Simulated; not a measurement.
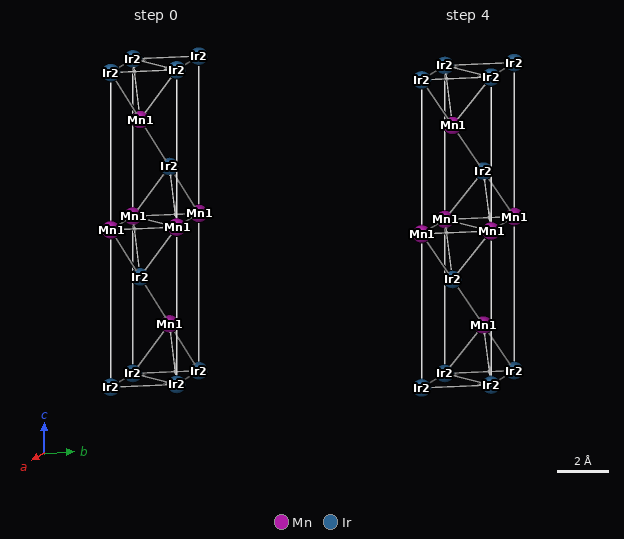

The structure of solid MnIr (built on the database_166 type) (coarse preliminary run) before (left) and after (right) a relaxation, at one scale.

A ball-and-stick model of the conventional cell (3 times the calculation's cell), seen slightly off an axis. Lengths and directions refer to the drawn axes.

Case: structure listed in a database for this formula (R-3m, No. 166).

These are results of DFT r2SCAN, scalar-relativistic, plane waves, PAW, not measurements.

Input
```yaml
crystal:
  lattice:
    - [1.3245967099, 0.764756267, 4.2398614195]
    - [-1.3245967099, 0.764756267, 4.2398614195]
    - [0.0, -1.5295125341, 4.2398614195]
  atoms:
    - { symbol: Mn, position: [0.5, 0.5, 0.5], spin: 3.55 }
    - { symbol: Ir, position: [0.0, 0.0, 0.0] }
basis:
  ecutwfc: 500
kpoints:
  mp_grid: { grid: [6, 6, 6] }
hamiltonian:
  xc: r2scan
scf:
  occupations: { method: gaussian, width: 0.1 }
  lower_state_search: "off"
output:
  forces: true
  stress: true
  eigenvalues: true
  populations: true
magnetization:
  spin_polarized: true
relax:
  adjacent_minimum: "off"
  f_tol: 0.04
  max_steps: 70
  cell: { stress_tol: 0.4 }
```

Run as
```bash
dft run input.yaml --threads 1 --pin off --max-ram 3072MiB --backend cpu --events-out ev --progress --plain --runs-dir out
```

Describe what moved and what it gained.

Answer. No atom moves by more than 0.005 Å relative to the cell. The drawn cell changes as follows: a = b 2.649 → 2.790 Å (+5.3 %), c 12.720 → 12.452 Å (−2.1 %); the volume changes by +8.5 %. Near-neighbour distances that change, for instance: Ir2–Ir2 2.649 → 2.790 Å, Mn1–Mn1 2.649 → 2.790 Å, Mn1–Ir2 2.614 → 2.627 Å. The space group stays R-3m (No. 166). Over 3 accepted moves (4 points after the start) the energy falls by 115 meV per atom. All forces vanish by symmetry, so only the cell relaxes. The pressure goes from 22.78 to 0.20 GPa. At 1 point the geometry stayed and the basis and grid were re-selected for the new cell (energy shift of 1.2 meV per atom at most each time). The run may lie on a higher electronic state than the lowest, so the end point isn't shown to be the ground-state structure.

The r2SCAN cell relaxation behind this (2 atoms in its input) took 52 s of wall time on one thread of Intel Xeon Platinum 8488C (Sapphire Rapids), with a peak memory of 0.57 GiB. The host was shared, so the time is rough. The program was a development build.
